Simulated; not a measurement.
## Energy of LaSe along an even scaling of the cell

System: LaSe (Fm-3m, 2 atoms in the cell).
Method: DFT, PBEsol, PAW with the program's default frozen-core files, scalar-relativistic; elastic constants from stresses of strained cells, no spin polarisation.

The 7 runs differ only in the geometry, by an even scaling of the cell at fixed fractional positions. The structure derives from an entry of the Crystallography Open Database.

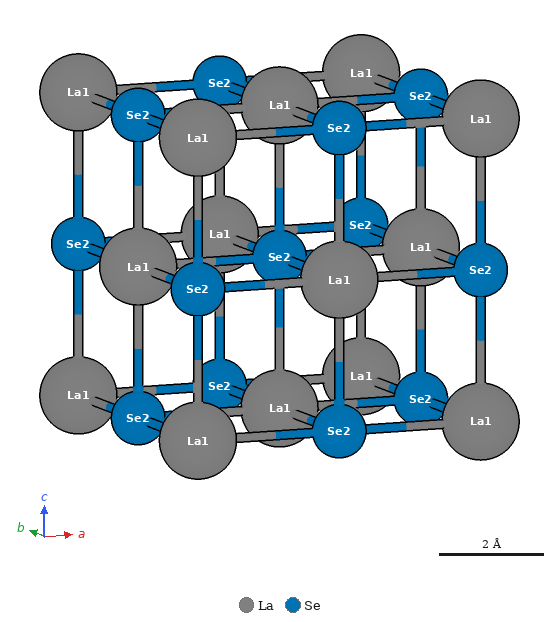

Figure 1. The structure of run 4 (ball-and-stick view of the cell 4 times as large as that of the calculation, set on its symmetry axes, seen slightly off an axis; atoms are numbered from 1 in the order of the input).

**Input of run 4**
```yaml
crystal:
  lattice:
    - [0.0, 2.96338538054, 2.96338538054]
    - [2.96338538054, 0.0, 2.96338538054]
    - [2.96338538054, 2.96338538054, 0.0]
  atoms:
    - { symbol: La, position: [0.0, 0.0, 0.0] }
    - { symbol: Se, position: [0.5, 0.5, 0.5] }
kpoints:
  mp_grid: { grid: [14, 14, 14] }
scf:
  occupations: { method: fermi_dirac, width: 0.08 }
hamiltonian:
  xc: pbesol
  pseudopotentials: { kind: paw }
elastic:
  mode: relaxed_ion
  stencil: two_point
  amplitude: 0.005
```

Command:
```bash
dft run input.yaml --threads 1 --pin off --max-ram 3072MiB --backend cpu --events-out ev --progress --plain --runs-dir out
```

Run 6 differs from it as follows:
```diff
-    - [0.0, 2.96338538054, 2.96338538054]
-    - [2.96338538054, 0.0, 2.96338538054]
-    - [2.96338538054, 2.96338538054, 0.0]
+    - [0.0, 2.99803178863, 2.99803178863]
+    - [2.99803178863, 0.0, 2.99803178863]
+    - [2.99803178863, 2.99803178863, 0.0]
```

**Results, with one run withheld**

| run | volume per atom (Å³) | free energy per atom, from the lowest run given (meV) | pressure (GPa) |
| --- | --- | --- | --- |
| 1 | 23.679 | 148.06 | 15.00 |
| 2 | 24.612 | 75.76 | 10.00 |
| 3 | 25.270 | 40.95 | 7.01 |
| 4 | 26.023 | 15.17 | 4.04 |
| 5 | 26.616 | 4.06 | 2.01 |
| 6 | 26.947 | ? | ? |
| 7 | 27.280 | 0.00 | 0.00 |

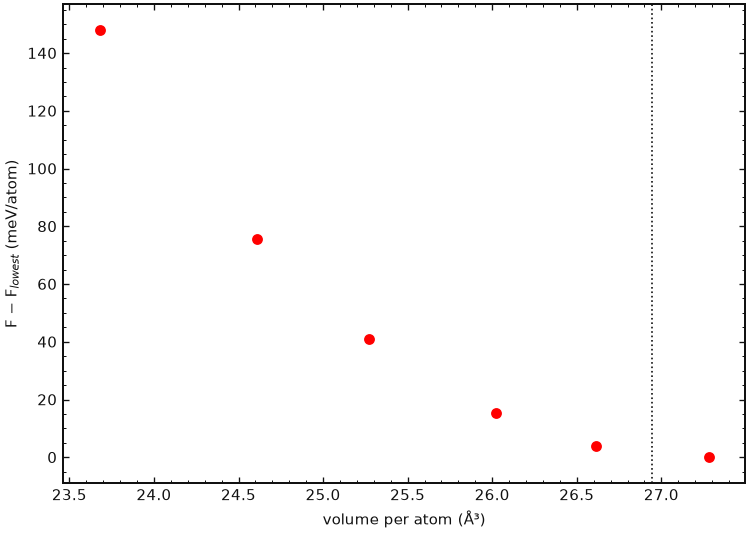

Figure 2. Free energy per atom of the runs given; the dotted line marks run 6.

Fit the runs given and predict run 6.

A cubic polynomial in V^(−2/3) (the Birch–Murnaghan form), fitted to the 6 runs given, misses them by at most 0.01 meV per atom. With x = V^(−2/3) − 0.11533 Å⁻², it reads F = 30.393 + 12280 x + 1.2524e+06 x² + 2.4107e+06 x³ (meV per atom). At run 6 it gives 0.99 meV per atom, and the run itself gives 1.00. The slope of the fit gives a pressure −dF/dV of 0.97 GPa there, and the run prints 0.97 GPa. The fit has no minimum inside this range.

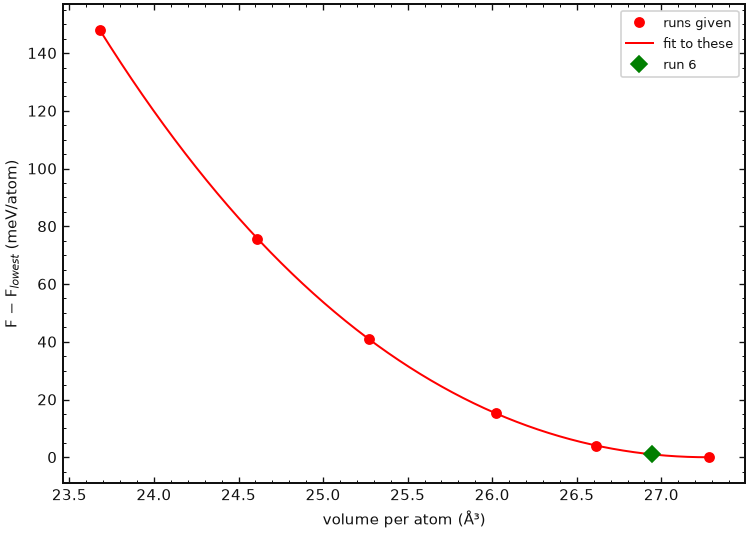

Figure 3. The fit and the withheld run.

**Output, shortened to warnings, some set-up lines, iterations and results (run 6)**
```
Basis set: ecut = 420 eV, 1067 PW (Γ), exchange–correlation on 60×60×60 points (8 copies of the dense FFT grid, shifted against one another)
Symmetry: 48 space group operations
k-points: 104 of 2744
Initial density: superposition of atomic densities (neutral atoms: chi_scale 0, normalization atom), corrected by the library's trained network
[...]
SCF iter   1: F=—  HF=-11589.550214 eV  |F-HF|=—  |Δ(HF+E_count)|=         —  Δρ=2.14e-3  dr2=3.34e-3  ethr=1.77e-3  ⟨swp⟩=4.0  Hψ=7484  notcnv=0
SCF iter   2: F=—  HF=-11589.548743 eV  |F-HF|=—  |Δ(HF+E_count)|=   1.47e-3  Δρ=1.23e-3  dr2=1.02e-3  ethr=1.24e-5  ⟨swp⟩=2.1  Hψ=4058  notcnv=0
SCF iter   3: F=—  HF=-11589.548599 eV  |F-HF|=—  |Δ(HF+E_count)|=   1.44e-4  Δρ=4.98e-4  dr2=1.94e-4  ethr=3.77e-6  ⟨swp⟩=2.4  Hψ=2579  notcnv=0
SCF iter   4: F=—  HF=-11589.548570 eV  |F-HF|=—  |Δ(HF+E_count)|=   2.94e-5  Δρ=1.42e-4  dr2=1.03e-5  ethr=7.19e-7  ⟨swp⟩=2.0  Hψ=2333  notcnv=0
SCF iter   5: F=—  HF=-11589.548567 eV  |F-HF|=—  |Δ(HF+E_count)|=   2.96e-6  Δρ=3.52e-5  dr2=6.79e-7  ethr=3.80e-8  ⟨swp⟩=2.1  Hψ=3233  notcnv=0
[... 37 lines ...]
SCF iter   4: F=—  HF=-11589.548500 eV  |F-HF|=—  |Δ(HF+E_count)|=  4.73e-11  Δρ=1.69e-7  dr2=1.82e-11  ethr=2.67e-13 (applied; sched 1.00e-12)  ⟨swp⟩=2.0  Hψ=13560  notcnv=0
SCF iter   5: F=—  HF=-11589.548500 eV  |F-HF|=—  |Δ(HF+E_count)|=  5.46e-12  Δρ=5.97e-8  dr2=2.43e-12  ethr=6.75e-14 (applied; sched 1.00e-12)  ⟨swp⟩=2.0  Hψ=13411  notcnv=0
SCF iter   6: F=—  HF=-11589.548500 eV  |F-HF|=—  |Δ(HF+E_count)|=  3.64e-12  Δρ=1.37e-8  dr2=1.12e-13  ethr=8.98e-15 (applied; sched 1.00e-12)  ⟨swp⟩=2.0  Hψ=13511  notcnv=0
SCF iter   7: F=-11589.548500 eV  HF=-11589.548500 eV  |F-HF|=3.64e-12  |Δ(HF+E_count)|=  5.46e-12  Δρ=4.14e-9  dr2=8.22e-15  ethr=1.00e-12  ⟨swp⟩=4.0  Hψ=26077  notcnv=0
SCF 5 converged in 7 iterations: F = -11589.548500 eV  dr2 = 8.22e-15
SCF converged after 10 iterations
Free energy (F): -11589.548568 eV
Harris-Foulkes:  -11589.548568 eV  (|F-HF|=3.64e-12)
Internal energy: -11589.522975 eV  (E = F + TS)
E sigma→0 (E₀):  -11589.535771 eV
Entropy (-TS):   -0.025592 eV (-12.796 meV/atom)
Fermi energy:    12.444326 eV
--- Per-component energies (eV) ---
  E_band       = -368.610808
  E_kinetic    = 313.685221
  E_local      = -2773.442216  (includes V_loc(G=0)·N_el)
  E_nonlocal   = -494.871774
  E_hartree    = 1340.661206
  E_xc         = -243.382327
  E_vxc        = -247.648621  (∫ρ·V_xc dr)
  E_paw        = -7197.254252  (= ΣΔE_a)
  E_vpaw       = 152.344728  (= ΣTr[D̂ρ^β])
  E_aug_tail   = -0.000561  (compensation charges beyond the density's cutoff)
  E_ewald      = -2536.096233
  E_core_change = 1.177960  (= ΣΔE_core)
  E_smearing   = -0.025592  (= −TS)
  E_closure    = -0.000000  (closes the sum)
  Σ components = -11589.548568   (vs F -11589.548568, Δ=0.00e0)
--- Forces (eV/Å), atoms counted from 1 ---
  atom   1  La    -0.00000000     0.00000000     0.00000000
  atom   2  Se     0.00000000    -0.00000000     0.00000000
  max |Σ_I F_I| component: 1.74e-30 eV/Å
--- Stress (GPa, compression-positive) ---
        0.972975       0.000000       0.000000
       -0.000000       0.972975      -0.000000
        0.000000      -0.000000       0.972975
  P = ⅓ Tr σ = 0.9730 GPa (9.730 kbar)
--- Elastic constants: 2 strain directions × 2 members + reference (group order 48) ---
  dense FFT box of the reference and of every strained cell: 30×30×30
  strains applied: 11, 23; error gains: componentwise 1.00 (the most a stress slope's error grows in a printed constant), spectral 1.73 (1 for all six strains in a standard setting)
  C = ∂σ_k/∂η_j (tension-positive GPa; Voigt order 11 22 33 23 13 12):
       204.737     19.672     19.672      0.000      0.000     -0.000
        19.672    204.737     19.672     -0.000      0.000      0.000
        19.672     19.672    204.737     -0.000     -0.000      0.000
         0.000      0.000      0.000     15.490     -0.000     -0.000
        -0.000      0.000      0.000      0.000     15.490      0.000
         0.000     -0.000      0.000     -0.000     -0.000     15.490
  reference stress σ⁰ (GPa):     -0.973     -0.973     -0.973      0.000     -0.000      0.000
  C* (energy form; C + prestress term) asymmetry max|C*_kj − C*_jk| = 7.105e-15 GPa — a small one proves nothing (zero by symmetry where the batch's group is 432, −43m or m−3m); a large one is finite-difference/SCF noise where every solve meets its electron count
  moduli (Voigt/Reuss/Hill, GPa): K = 81.36/81.36/81.36   G = 46.31/23.22/34.77   E = 91.29   ν = 0.313
  mechanically stable: yes (min eigenvalue of sym C = 15.49 GPa)
[...]
```

Time and hardware: 7 timed runs behind this (PBEsol elastic-constant; inputs of 2 atoms) took 74 to 82 s of wall time each (median 78 s), on one thread of Arm Neoverse V2. The hosts were shared with other jobs. The program was a development build.
